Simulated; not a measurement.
## Electronic structure of KF in real space

```yaml
crystal:
  lattice:
    - [2.71360, -2.71360, 0.00000]
    - [2.71360, 2.71360, 0.00000]
    - [0.00000, 0.00000, 5.18659]
  atoms:
    - { symbol: K, position: [0.00000, 0.00000, 0.00000] }
    - { symbol: K, position: [0.50000, 0.50000, 0.50000] }
    - { symbol: F, position: [0.50000, 0.50000, 0.00000] }
    - { symbol: F, position: [0.00000, 0.00000, 0.50000] }
```

Space group I4/mmm; changed on purpose from its base cell (strain +0.015 along x and y, -0.030 along z, atoms carried along).

The calculation used an electronic-structure code, DFT r2SCAN, scalar-relativistic, plane waves, PAW.

Core electrons are frozen (PAW), and the valence fields are smoothed inside the atomic spheres.

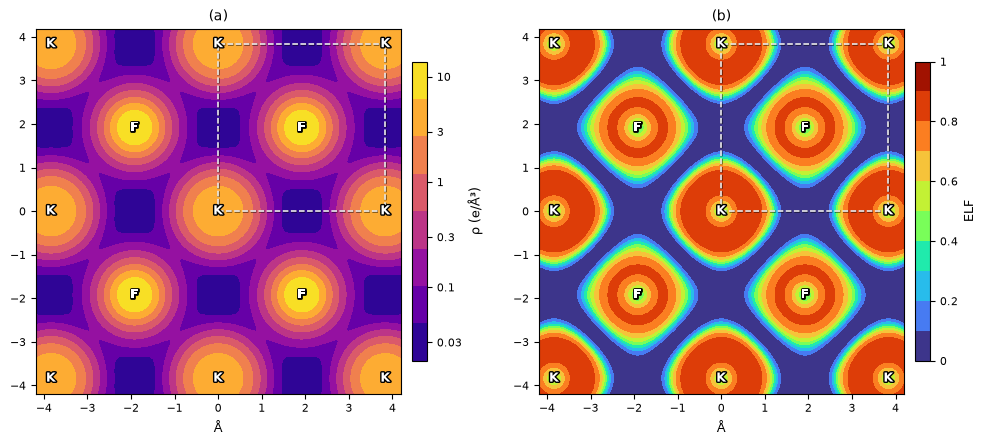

Figure 1. (a) valence pseudo-density; (b) ELF on the (001) plane of the conventional cell.

> Describe what can be read from this map.

The plane passes through K and F nuclei.
K–F (2.71 Å): ρ at the midpoint is about 0.11 e/Å³; the ELF is about 0 at the midpoint (a largely ionic contact).
Between the atoms the lowest density in this plane is 0.02 e/Å³.
The features right at K lie inside the PAW spheres, where the map follows smoothed inner orbitals and isn't to be read closely.

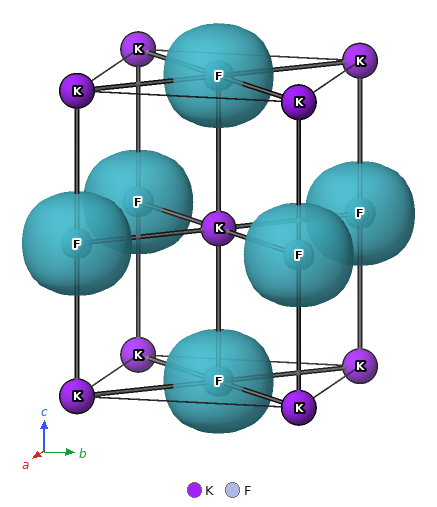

Figure 2. Isosurface of the ELF at 0.65 (cyan), seen slightly off an axis. Core shells and regions of very low density are left out. Sticks mark near contacts.

> Describe the localisation domains.

The ELF exceeds this value in two regions wrapped around F (the valence shell of each), counted in one cell of 4 atoms. Any copies at cell faces, edges or corners count once.


K–F (2.59 Å): the ELF is about 0.05 at the midpoint; an ionic contact with no shared pair.

> Does the calculation make it a metal, or give it a gap?

It is gapped, with a Kohn–Sham gap of 6.8 eV on the k-point mesh (the band edges may lie off the mesh, which would make the gap smaller).

Time and hardware: the r2SCAN single point behind this (2 atoms in its input) took 3.9 s of wall time on one thread of Arm Neoverse V2, with a peak memory of 0.4 GiB. Launch command: `dft run input.yaml --threads 1 --pin off --max-ram 2560MiB --backend cpu --events-out ev --progress --plain --runs-dir out`. The host was shared, so the time is rough. The program was a development build.
